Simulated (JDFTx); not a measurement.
**A series of single points on NiSi2**

System: NiSi2 (Fm-3m, 3 atoms in the cell).
Method: Kohn-Sham DFT of a periodic cell, PBEsol, PseudoDojo-SR-PBEsol-0.4.1-standard, spin-polarised (JDFTx 1.7.0 (patched build)).

The 7 runs differ only in the geometry, by an even scaling of the cell at fixed fractional positions. The structure derives from an entry of the Crystallography Open Database.

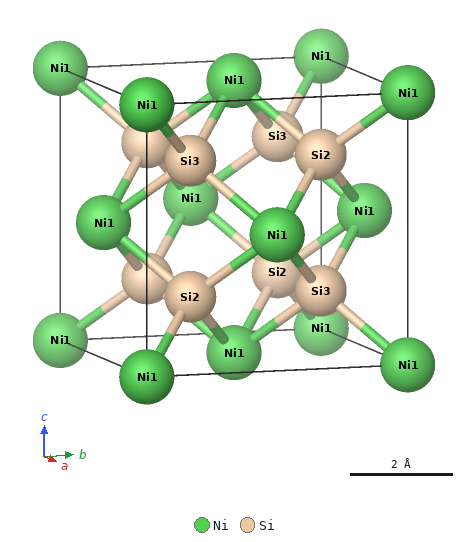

Figure 1. The structure of run 4 (ball-and-stick view of the cell 4 times as large as that of the calculation, set on its symmetry axes, seen slightly off an axis; atoms are numbered from 1 in the order of the input). An atom can appear more than once, as a periodic image.

**Input of run 4**
```
lattice \
    0.0000000000     5.1079297149     5.1079297149 \
    5.1079297149     0.0000000000     5.1079297149 \
    5.1079297149     5.1079297149     0.0000000000
coords-type Lattice
ion Ni     0.0000000000     0.0000000000     0.0000000000 1
ion Si     0.7500000000     0.7500000000     0.7500000000 1
ion Si     0.2500000000     0.2500000000     0.2500000000 1

ion-species pseudo/Ni.upf
ion-species pseudo/Si.upf
elec-cutoff 49 392
elec-ex-corr gga-PBEsol
kpoint-folding 9 9 9
elec-smearing Fermi 0.0018374661
elec-n-bands 20
spintype z-spin
initial-magnetic-moments Ni 1
elec-initial-magnetization 1 no
electronic-SCF nIterations 100 energyDiffThreshold 1e-09
electronic-minimize nIterations 30 energyDiffThreshold 1e-7
forces-output-coords Cartesian

dump-name run.$VAR
dump End Ecomponents EigStats BandEigs Kpoints Forces Stress
```

Command:
```bash
jdftx -c 1 -i Si2Ni.in -o Si2Ni.out
```

Lattice vectors (Å) and fractional positions of run 4:
```
   0.000000    2.703000    2.703000
   2.703000    0.000000    2.703000
   2.703000    2.703000    0.000000
Ni  0.000000  0.000000  0.000000
Si  0.750000  0.750000  0.750000
Si  0.250000  0.250000  0.250000
```

Run 6 differs from it as follows:
```diff
-    0.0000000000     5.1079297149     5.1079297149 \
-    5.1079297149     0.0000000000     5.1079297149 \
-    5.1079297149     5.1079297149     0.0000000000
+    0.0000000000     5.1751470246     5.1751470246 \
+    5.1751470246     0.0000000000     5.1751470246 \
+    5.1751470246     5.1751470246     0.0000000000
```

**Results, with one run withheld**

| run | volume per atom (Å³) | free energy per atom, from the lowest run given (meV) | pressure (GPa) |
| --- | --- | --- | --- |
| 1 | 12.376 | 20.13 | 9.61 |
| 2 | 12.639 | 7.56 | 5.72 |
| 3 | 12.902 | 1.03 | 2.23 |
| 4 | 13.166 | 0.00 | −0.95 |
| 5 | 13.429 | 3.96 | −3.86 |
| 6 | 13.692 | ? | ? |
| 7 | 13.956 | 25.09 | −8.87 |

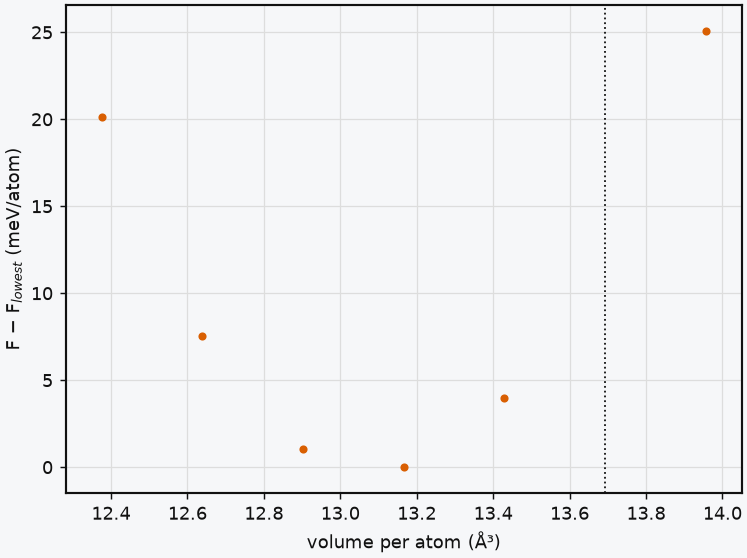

Figure 2. Free energy per atom of the runs given; the dotted line marks run 6.

Fit the runs given and predict run 6.

A cubic polynomial in V^(−2/3) (the Birch–Murnaghan form), fitted to the 6 runs given, misses them by under 0.01 meV per atom. With x = V^(−2/3) − 0.18031 Å⁻², it reads F = −0.21786 + 197.51 x + 4.3994e+05 x² − 2.4021e+05 x³ (meV per atom). At run 6 it gives 12.44 meV per atom, and the run itself gives 12.47. The slope of the fit gives a pressure −dF/dV of −6.46 GPa there, and the run prints −6.48 GPa. The fit has its minimum at 13.085 Å³ per atom, where V d²F/dV² gives 155 GPa: the bulk modulus at this level, since symmetry fixes the shape and the positions.

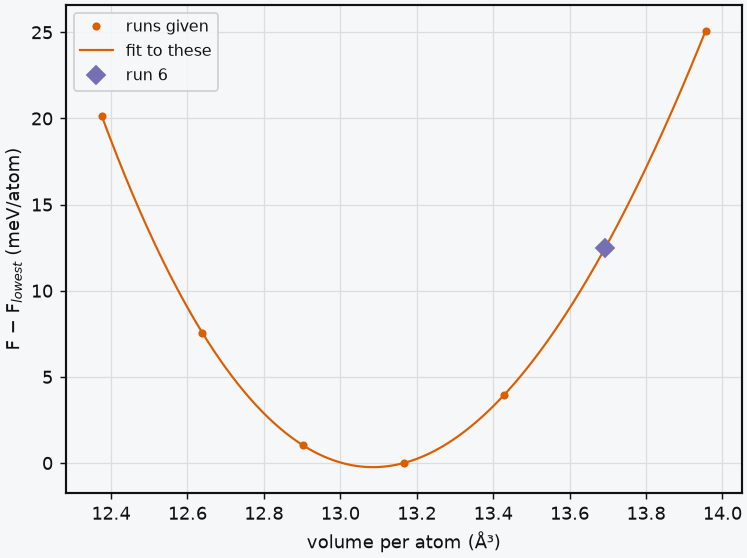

Figure 3. The fit and the withheld run.

**Some lines of the output (run 6)**
```
[...]
unit cell volume = 277.203
     Etot =     -172.0619614071823662
        F =     -172.0621725289774702
	HOMO-LUMO gap: +0.006747
	Optical gap  : +0.024742 at state 5 ( [ +0.000000 +0.111111 +0.111111 ] spin 1 )
```

Time and hardware: 6 of the runs behind this (PBEsol equation of state; inputs of 3 atoms) needed 4.7 to 6.9 min of wall time each (median 5.9 min), on one thread of Intel Xeon 6975P-C (Granite Rapids). The hosts were shared, so the times are rough.
